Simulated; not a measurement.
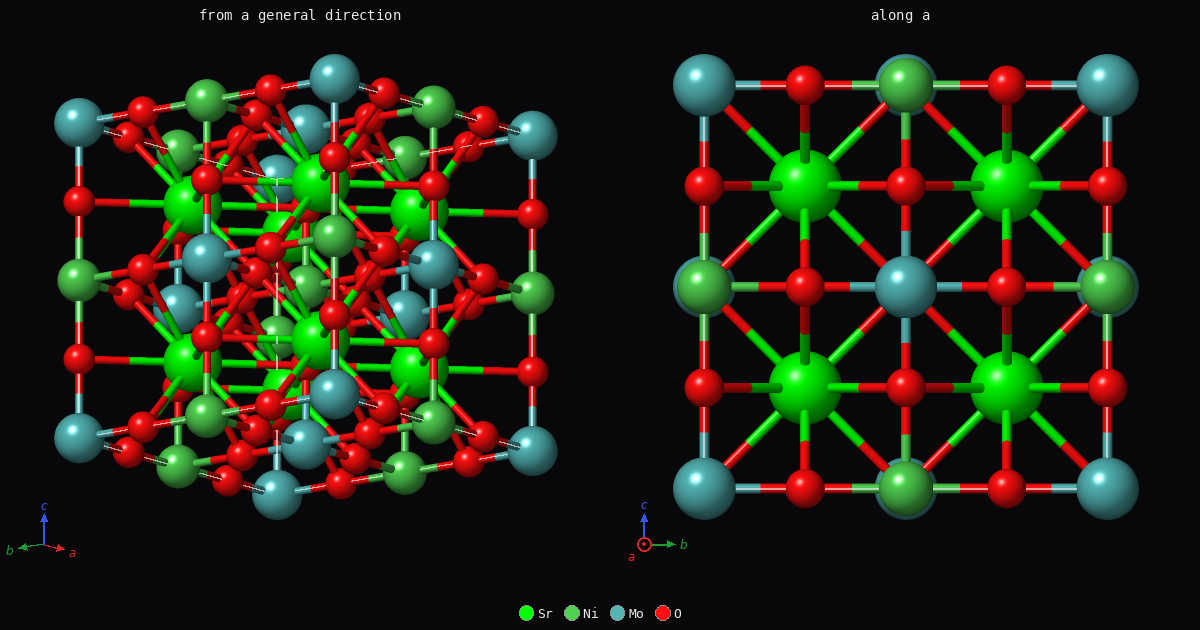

The image is a ball-and-stick drawing of a crystal, viewed from a general direction and along the a axis. The conventional unit cell is drawn as a box.

The composition is Sr2NiMoO6.

### Name the structure type.

Double perovskite (elpasolite, K₂NaAlF₆ type).

### Which atoms are bonded to Ni?

Each Ni has six O in an octahedral arrangement.

### What are the neighbours of O?

Each O has four Sr, one Ni and one Mo in a distorted octahedral arrangement.

### Describe the connectivity.

The bonds build a three-dimensional framework.

The cell started as a structure as deposited in the Crystallography Open Database. Earlier steps of the study may have refined or changed the cell and positions. It went into a calculation with the program.

At this level of theory the cell isn't at rest (stretched, at -7 GPa and force components up to 1.9 eV/Å), so its distances can differ from those at equilibrium, the more so the softer the solid.

The PBE+U single point behind this (10 atoms in its input) took 20 s on 2 threads of Arm Neoverse N1, with a peak memory of 0.55 GiB. The host was shared, so the time is rough. The program was a development build.
